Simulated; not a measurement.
# What a change does: single-point calculation on BaTiO3

System: BaTiO3 (P1, 5 atoms in the cell).
Method of run 1: DFT PBE, scalar-relativistic, plane waves, PAW, no spin polarisation.

The structure derives from an entry of the Crystallography Open Database. Text and figures count atoms from 1; the logs count them from 0 in places.

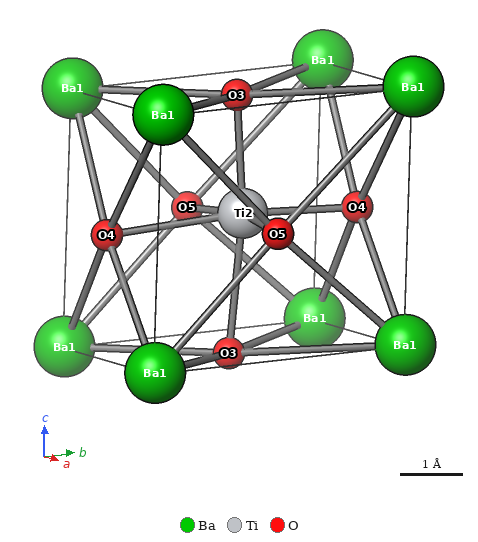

**Figure 1.** The structure as given in the input (ball-and-stick view of the cell of the calculation, seen slightly off an axis; atoms are numbered from 1 in the order of the input). An atom can appear more than once, as a periodic image.

### Input file, run 1
```yaml
crystal:
  lattice:
    - [2.3921940431, 1.6012861786, 2.5256294529]
    - [-2.6136133729, 1.6750999439, 2.7428875922]
    - [-0.0467850689, -3.3321797733, 2.6733989507]
  atoms:
    - { symbol: Ba, position: [0.0051272659, 0.004434912, 0.0056328042] }
    - { symbol: Ti, position: [0.5145166198, 0.5156169171, 0.5179250822] }
    - { symbol: O, position: [0.4902066643, 0.4866243528, 0.9771683654] }
    - { symbol: O, position: [0.4908612699, 0.982518026, 0.489028213] }
    - { symbol: O, position: [0.9779881801, 0.4895057921, 0.4889455352] }
basis:
  ecutwfc: 420
kpoints:
  mp_grid: { grid: [6, 6, 6] }
hamiltonian:
  xc: pbe
scf:
  occupations: { method: gaussian, width: 0.05 }
output:
  forces: true
  stress: true
  eigenvalues: true
```

Launched with:
```bash
dft run input.yaml --threads 2 --pin off --max-ram 5120MiB --backend cpu --events-out ev --progress --plain --runs-dir out
```

Hardware: 2 threads of Arm Neoverse V1, 24 GiB of memory available, shared host.

### Output, shortened to warnings, some set-up lines, iterations and results (run 1)
```
Basis set: ecut = 420 eV, 1277 PW (Γ), exchange–correlation on 54×60×60 points (8 copies of the dense FFT grid, shifted against one another)
Symmetry: 1 space group operations
k-points: 112 of 216 (time reversal used)
Initial density: superposition of atomic densities (neutral atoms: chi_scale 0, normalization atom), corrected by the library's trained network
[...]
SCF iter   1: F=—  HF=-10158.093642 eV  |F-HF|=—  |Δ(HF+E_count)|=         —  Δρ=2.90e-3  dr2=3.85e-3  ethr=1.77e-3  ⟨swp⟩=6.2  Hψ=13942  notcnv=0
SCF iter   2: F=—  HF=-10158.093673 eV  |F-HF|=—  |Δ(HF+E_count)|=   3.01e-5  Δρ=1.41e-3  dr2=8.82e-4  ethr=9.63e-6  ⟨swp⟩=2.3  Hψ=4938  notcnv=0
SCF iter   3: F=—  HF=-10158.093827 eV  |F-HF|=—  |Δ(HF+E_count)|=   1.54e-4  Δρ=2.85e-4  dr2=4.97e-5  ethr=2.20e-6  ⟨swp⟩=2.9  Hψ=5108  notcnv=0
SCF iter   4: F=—  HF=-10158.093923 eV  |F-HF|=—  |Δ(HF+E_count)|=   9.63e-5  Δρ=8.08e-5  dr2=4.32e-6  ethr=1.24e-7  ⟨swp⟩=2.1  Hψ=3950  notcnv=0
SCF iter   5: F=—  HF=-10158.093924 eV  |F-HF|=—  |Δ(HF+E_count)|=   1.13e-6  Δρ=2.47e-5  dr2=3.29e-7  ethr=1.08e-8  ⟨swp⟩=2.1  Hψ=4670  notcnv=0
SCF iter   6: F=-10158.093924 eV  HF=-10158.093924 eV  |F-HF|=1.97e-9  |Δ(HF+E_count)|=   8.48e-8  Δρ=6.65e-6  dr2=2.02e-8  ethr=2.50e-10  ⟨swp⟩=9.2  Hψ=13812  notcnv=0
SCF 1 converged in 6 iterations: F = -10158.093924 eV  dr2 = 2.02e-8
SCF converged after 6 iterations
Free energy (F): -10158.093924 eV
Harris-Foulkes:  -10158.093924 eV  (|F-HF|=1.97e-9)
Internal energy: -10158.093924 eV  (E = F + TS)
E sigma→0 (E₀):  -10158.093924 eV
Fermi energy:    11.330838 eV
--- Per-component energies (eV) ---
  E_band       = -151.305403
  E_kinetic    = 973.474200
  E_local      = -2181.780316  (includes V_loc(G=0)·N_el)
  E_nonlocal   = 205.203237
  E_hartree    = 854.401440
  E_xc         = -491.813171
  E_vxc        = -546.574307  (∫ρ·V_xc dr)
  E_paw        = -6745.576286  (= ΣΔE_a)
  E_vpaw       = -310.440844  (= ΣTr[D̂ρ^β])
  E_aug_tail   = 0.007445  (compensation charges beyond the density's cutoff)
  E_ewald      = -2772.010474
  E_smearing   = -0.000000  (= −TS)
  E_closure    = -0.000000  (closes the sum)
  Σ components = -10158.093924   (vs F -10158.093924, Δ=0.00e0)
--- Forces (eV/Å), atoms counted from 1 ---
  atom   1  Ba     0.07916839    -0.07521852     0.34171819
  atom   2  Ti    -1.03796115    -0.62435324     0.78842339
  atom   3  O     -0.21521864     0.35158374    -0.73783645
  atom   4  O     -0.27206215    -0.29400368    -0.60802031
  atom   5  O      1.44608467     0.64201423     0.21571407
  max |Σ_I F_I| component: 2.25e-5 eV/Å
--- Stress (GPa, compression-positive) ---
       37.053217       2.687258       7.178004
        2.687257       4.927994      -0.464711
        7.178003      -0.464713     -16.602619
  P = ⅓ Tr σ = 8.4595 GPa (84.595 kbar)
```

The input of run 2 differs as follows (lines with − go, lines with + come):
```diff
-    - { symbol: Ba, position: [0.0051272659, 0.004434912, 0.0056328042] }
-    - { symbol: Ti, position: [0.5145166198, 0.5156169171, 0.5179250822] }
-    - { symbol: O, position: [0.4902066643, 0.4866243528, 0.9771683654] }
-    - { symbol: O, position: [0.4908612699, 0.982518026, 0.489028213] }
-    - { symbol: O, position: [0.9779881801, 0.4895057921, 0.4889455352] }
+    - { symbol: Ba, position: [0.0239728453, 0.0293039111, 0.0278785535] }
+    - { symbol: Ti, position: [0.5078838883, 0.53074861, 0.533355425] }
+    - { symbol: O, position: [0.4714791338, 0.4777449342, 0.9602489167] }
+    - { symbol: O, position: [0.4781723273, 0.9707632981, 0.4881634333] }
+    - { symbol: O, position: [0.9971918053, 0.4701392465, 0.4690536715] }
+  convergence: { dr2_threshold: 1.0e-09 }
```

How does run 2 compare with run 1?

With the same functional and potentials, run 2 lies 64.4 meV per atom lower. The gap on the mesh goes from 1.54 to 2.33 eV. The pressure goes from 8.46 to 12.25 GPa. The largest force goes from 1.597 to 0.008 eV/Å. The SCF takes 8 iterations against 6.

### Output, shortened to warnings, some set-up lines, iterations and results (run 2)
```
Warning: output.stress: scf.convergence.dr2_threshold = 1e-9 eV is looser than the 5e-10 eV advised for a printed stress (1e-10 eV for each atom of the cell: 5). What an SCF threshold leaves in a stress goes as its square root, and in the free energy as the threshold itself, and one threshold admits the most on a small cell: of the crystals measured, under no hybrid functional and no lock of the …
Basis set: ecut = 420 eV, 1277 PW (Γ), exchange–correlation on 54×60×60 points (8 copies of the dense FFT grid, shifted against one another)
Symmetry: 1 space group operations
k-points: 112 of 216 (time reversal used)
Initial density: superposition of atomic densities (neutral atoms: chi_scale 0, normalization atom), corrected by the library's trained network
[...]
SCF iter   1: F=—  HF=-10158.415512 eV  |F-HF|=—  |Δ(HF+E_count)|=         —  Δρ=2.94e-3  dr2=3.14e-3  ethr=1.77e-3  ⟨swp⟩=6.1  Hψ=14011  notcnv=0
SCF iter   2: F=—  HF=-10158.415716 eV  |F-HF|=—  |Δ(HF+E_count)|=   2.04e-4  Δρ=1.45e-3  dr2=6.73e-4  ethr=7.86e-6  ⟨swp⟩=2.5  Hψ=5413  notcnv=0
SCF iter   3: F=—  HF=-10158.415951 eV  |F-HF|=—  |Δ(HF+E_count)|=   2.35e-4  Δρ=3.11e-4  dr2=5.46e-5  ethr=1.68e-6  ⟨swp⟩=2.9  Hψ=5106  notcnv=0
SCF iter   4: F=—  HF=-10158.415982 eV  |F-HF|=—  |Δ(HF+E_count)|=   3.06e-5  Δρ=8.49e-5  dr2=4.70e-6  ethr=1.36e-7  ⟨swp⟩=2.1  Hψ=3817  notcnv=0
SCF iter   5: F=—  HF=-10158.415979 eV  |F-HF|=—  |Δ(HF+E_count)|=   2.15e-6  Δρ=1.89e-5  dr2=2.31e-7  ethr=1.17e-8  ⟨swp⟩=2.0  Hψ=4751  notcnv=0
SCF iter   6: F=—  HF=-10158.415980 eV  |F-HF|=—  |Δ(HF+E_count)|=   8.17e-7  Δρ=5.80e-6  dr2=1.98e-8  ethr=5.77e-10  ⟨swp⟩=2.1  Hψ=4543  notcnv=0
SCF iter   7: F=—  HF=-10158.415980 eV  |F-HF|=—  |Δ(HF+E_count)|=   1.41e-8  Δρ=1.57e-6  dr2=2.03e-9  ethr=4.95e-11  ⟨swp⟩=2.1  Hψ=4455  notcnv=0
SCF iter   8: F=-10158.415980 eV  HF=-10158.415980 eV  |F-HF|=3.64e-12  |Δ(HF+E_count)|=  7.08e-10  Δρ=4.20e-7  dr2=1.22e-10  ethr=2.50e-12  ⟨swp⟩=5.1  Hψ=10119  notcnv=0
SCF 1 converged in 8 iterations: F = -10158.415980 eV  dr2 = 1.22e-10
SCF converged after 8 iterations
Free energy (F): -10158.415980 eV
Harris-Foulkes:  -10158.415980 eV  (|F-HF|=3.64e-12)
Internal energy: -10158.415980 eV  (E = F + TS)
E sigma→0 (E₀):  -10158.415980 eV
Fermi energy:    11.610152 eV
--- Per-component energies (eV) ---
  E_band       = -150.080489
  E_kinetic    = 976.453567
  E_local      = -2217.021660  (includes V_loc(G=0)·N_el)
  E_nonlocal   = 205.719540
  E_hartree    = 871.865700
  E_xc         = -492.498221
  E_vxc        = -547.486615  (∫ρ·V_xc dr)
  E_paw        = -6746.270652  (= ΣΔE_a)
  E_vpaw       = -311.484167  (= ΣTr[D̂ρ^β])
  E_aug_tail   = 0.007370  (compensation charges beyond the density's cutoff)
  E_ewald      = -2756.671625
  E_smearing   = -0.000000  (= −TS)
  E_closure    = 0.000000  (closes the sum)
  Σ components = -10158.415980   (vs F -10158.415980, Δ=0.00e0)
--- Forces (eV/Å), atoms counted from 1 ---
  atom   1  Ba    -0.00378817     0.00152253    -0.00103194
  atom   2  Ti     0.00169453     0.00203858    -0.00187251
  atom   3  O      0.00149915     0.00114702     0.00114472
  atom   4  O      0.00631750    -0.00033732    -0.00047891
  atom   5  O     -0.00571968    -0.00437780     0.00224191
  max |Σ_I F_I| component: 6.99e-6 eV/Å
--- Stress (GPa, compression-positive) ---
       35.056228      -0.646853       1.881354
       -0.646853       8.753816      -4.420799
        1.881354      -4.420799      -7.060092
  P = ⅓ Tr σ = 12.2500 GPa (122.500 kbar)
```

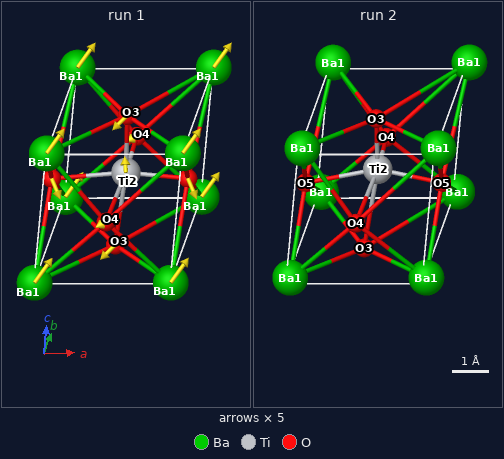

**Figure 2.** The two input geometries at one scale (ball-and-stick view of the cell of the calculation, seen at an oblique angle). The yellow arrows on the first give the shifts of the atoms relative to the cell, with their mean removed, magnified 5 times. The atom that moves furthest is Ba1 (0.18 Å). Largest moves by element: Ba 0.18 Å, O 0.13 Å, Ti 0.09 Å. (The mean shift of all atoms is removed.) The cell doesn't change. Among the contacts that change: Ba1–O5 3.011 → 2.742 Å, Ba1–O3 3.223 → 3.473 Å, Ba1–O4 3.093 → 3.293 Å, Ti2–O3 2.336 → 2.499 Å.

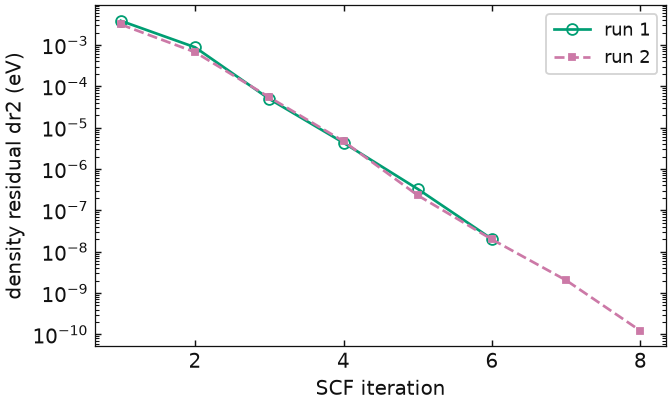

**Figure 3.** Convergence of the two runs: density residual dr2 against the SCF iteration. Run 1 takes 6 iterations in all, and run 2 takes 8.

### The two runs side by side

| quantity | run 1 | run 2 |
| --- | --- | --- |
| outcome | converged | converged |
| free energy per atom (eV) | −2031.6188 | −2031.6832 |
| gap on the mesh (eV) | 1.54 | 2.33 |
| pressure (GPa) | 8.46 | 12.25 |
| largest force (eV/Å) | 1.597 | 0.008 |
| SCF iterations | 6 | 8 |
| irreducible k-points | 112 | 112 |
| plane waves at Γ | 1277 | 1277 |
| wall time (shared host) | 9.7 s | 11 s |

For run 2: Warnings: the SCF threshold is looser than advised for the printed stress.
